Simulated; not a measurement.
CaMg2Bi2: several calculations on one system

### Relaxation

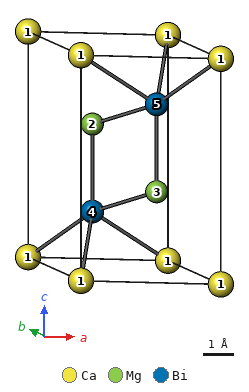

This is the input geometry for a relaxation of solid CaMg2Bi2 (set up in P-3m1). The picture is a ball-and-stick view of the cell of the calculation, seen slightly off an axis.

Case: the database's cell, atoms relaxed.

All numbers below come from an electronic-structure code, DFT PBE, scalar-relativistic, plane waves, PAW.

The input:
```yaml
crystal:
  lattice:
    - [4.73, 0.0, 0.0]
    - [-2.365, 4.0963001599, 0.0]
    - [0.0, 0.0, 7.68]
  atoms:
    - { symbol: Ca, position: [0.0, 0.0, 0.0] }
    - { symbol: Mg, position: [0.3333333333, 0.6666666667, 0.6299] }
    - { symbol: Mg, position: [0.6666666667, 0.3333333333, 0.3701] }
    - { symbol: Bi, position: [0.3333333333, 0.6666666667, 0.2422] }
    - { symbol: Bi, position: [0.6666666667, 0.3333333333, 0.7578] }
basis:
  ecutwfc: 420
kpoints:
  mp_grid: { grid: [9, 9, 6] }
hamiltonian:
  xc: pbe
scf:
  occupations: { method: gaussian, width: 0.02 }
output:
  forces: true
  stress: true
  eigenvalues: true
relax:
  adjacent_minimum: "off"
  f_tol: 0.01
  max_steps: 40
```

Launched with:
```bash
dft run input.yaml --threads 1 --pin off --max-ram 2560MiB --backend cpu --events-out ev --progress --plain --runs-dir out
```

> What does the optimiser find from here?

The largest moves, 0.029 Å, are those of Bi4 and Bi5. Bi4 goes along −c. By element the largest moves are Bi 0.029 Å, Mg 0.020 Å. Ca stays in place. The cell doesn't change. Some distances before and after: Mg2–Bi5 2.902 → 2.919 Å, Ca1–Bi4 3.304 → 3.288 Å, Mg2–Bi4 2.978 → 2.986 Å. The space group stays P-3m1 (No. 164). The energy falls by 5.5 meV per cell of the calculation in 3 geometry steps. The largest force component goes from 0.15 to 0.0029 eV/Å.

### Relaxation

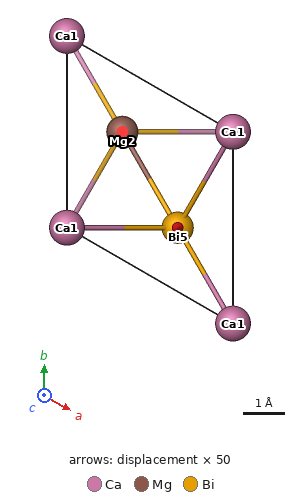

This is a relaxation of crystalline CaMg₂Bi₂ (set up in P-3m1). The starting structure is drawn; red arrows show the displacements (the part carried along by the change of the cell is left out), magnified 50 times.

Style: ball-and-stick. Shown: the cell of the calculation, along the c axis.

All numbers below come from an electronic-structure code, DFT PBE, scalar-relativistic, plane waves, PAW. (plane-wave cutoff 420 eV; k-point mesh 9 × 9 × 6; occupations gaussian; smearing width 0.02 eV; no spin polarisation; cell and atoms relaxed; force threshold 0.005 eV/Å; at most 80 steps)

Atoms of which element are displaced furthest, and by how much?

Bismuth: up to 0.021 Å, against 0.015 Å for magnesium.

What did the optimiser do to the structure, and how much energy did it gain?

The largest moves relative to the cell, 0.021 Å, are those of Bi atoms. Largest moves by element: Bi 0.021 Å, Mg 0.015 Å. Ca stays in place. Cell: a = b 4.730 → 4.790 Å (+1.3 %), c 7.680 → 7.731 Å (+0.7 %). Volume +3.2 %. Among the contacts that change: Bi–Mg 2.902 → 2.949 Å, Bi–Mg 2.978 → 3.003 Å, Bi–Ca 3.304 → 3.328 Å. The space group stays P-3m1 (No. 164). Over 3 accepted moves (4 points after the start) the energy falls by 23.9 meV per cell of the calculation. The largest force component goes from 0.15 to 0.0033 eV/Å. The pressure goes from 1.34 to 0.00 GPa. The SCF was repeated once at an unchanged geometry on a basis and grid sized afresh for the cell, which shifted the energy by 0.4 meV per cell of the calculation at most.

### A change

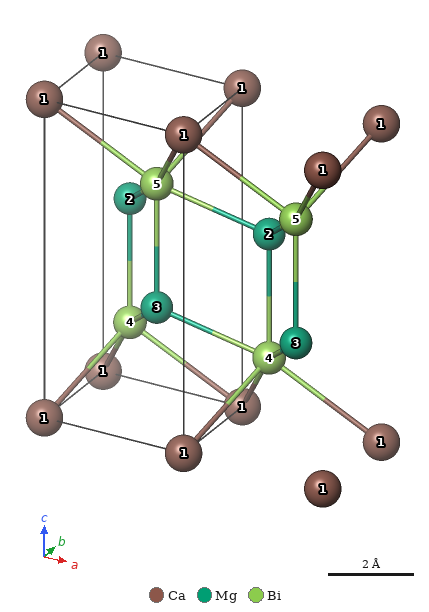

This is crystalline CaMg₂Bi₂ (set up in P-3m1). Style: ball-and-stick. Shown: the cell of the calculation, repeated 2 × 1 × 1 with one cell outlined, slightly off an axis.

Level of theory: DFT PBE, scalar-relativistic, plane waves, PAW. (plane-wave cutoff 420 eV; k-point mesh 9 × 9 × 6; occupations gaussian; smearing width 0.02 eV; no spin polarisation)

Change: The volume is changed by +3.0 %. The cell's shape and the atoms are relaxed at that volume.

What is the effect?

Answer. Cell: a = b 4.790 → 4.834 Å (+0.9 %), c 7.731 → 7.820 Å (+1.2 %). Volume +3.0 %. The largest moves relative to the cell, 0.012 Å, are those of Bi4 and Bi5. Bi4 goes along +c. Largest moves by element: Bi 0.012 Å, Mg 0.002 Å. Ca stays in place. Near-neighbour distances before and after: Bi–Ca 3.328 → 3.368 Å, Bi–Mg 2.949 → 2.973 Å, Bi–Mg 3.003 → 3.024 Å. The space group stays P-3m1 (No. 164). The energy rises by 2.9 meV per atom. Pressure: 0.0 GPa before, −1.0 GPa after.

Wall times with 5 atoms in the input: PBE relaxation, 57 s; PBE fixed-volume relaxation, 74 s; PBE cell relaxation, 1.7 min; PBE single point, 1.9 min. They ran on one thread of Arm Neoverse V2. This isn't a like-for-like benchmark. The hosts were shared with other jobs. The program was a development build.
